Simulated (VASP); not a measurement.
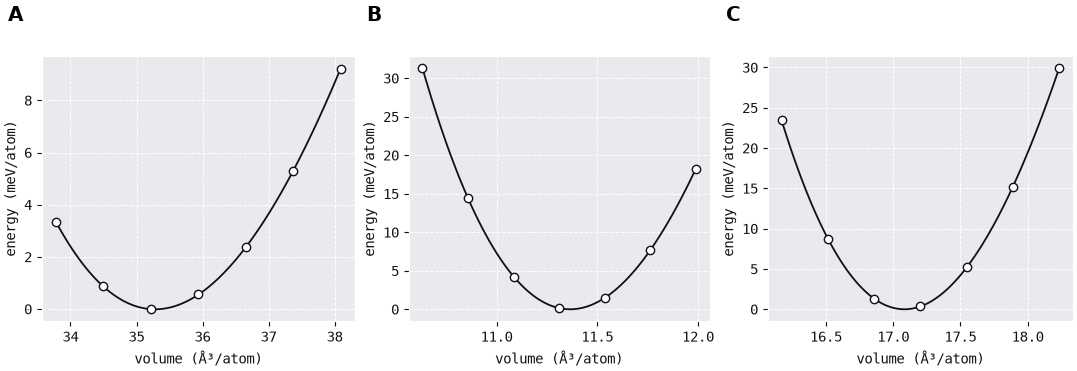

Each panel shows the energy against volume for one of these solids: Al₂Pt, Fm-3m (No. 225); GaN, P6_3mc (No. 186); KBr, Fm-3m (No. 225).

Computed with VASP 6.6.1: plane-wave DFT, no spin polarisation; energies at scaled volumes of the given cell, shape and fractions fixed, counted from the fit's minimum, third-order Birch-Murnaghan fit. Level: PBEsol.

> Match the panels to the solids.

A is KBr (energy from 0.01 meV/atom to 9.22 meV/atom, V0 35.28 Å³/atom, B0 15.4 GPa); B is GaN (energy from 0.15 meV/atom to 31.29 meV/atom, V0 11.37 Å³/atom, B0 188 GPa); C is Al₂Pt (energy from 0.35 meV/atom to 29.90 meV/atom, V0 17.08 Å³/atom, B0 139 GPa).

For Al₂Pt, limits of the calculation: spin-orbit coupling left out, heavy elements.

For GaN, limits of the calculation: the atomic fractions, and in a volume scan the shape, are frozen while scaling, which makes layered, chain and framework solids too stiff.

Run times: 24 timed runs behind this (inputs of 2 to 4 atoms) took 14 s to 4.1 min of wall time each (median 30 s), on one MPI rank of AMD EPYC 7R43 (Zen 3) or Intel Xeon Platinum 8488C (Sapphire Rapids). The hosts were shared with other jobs.
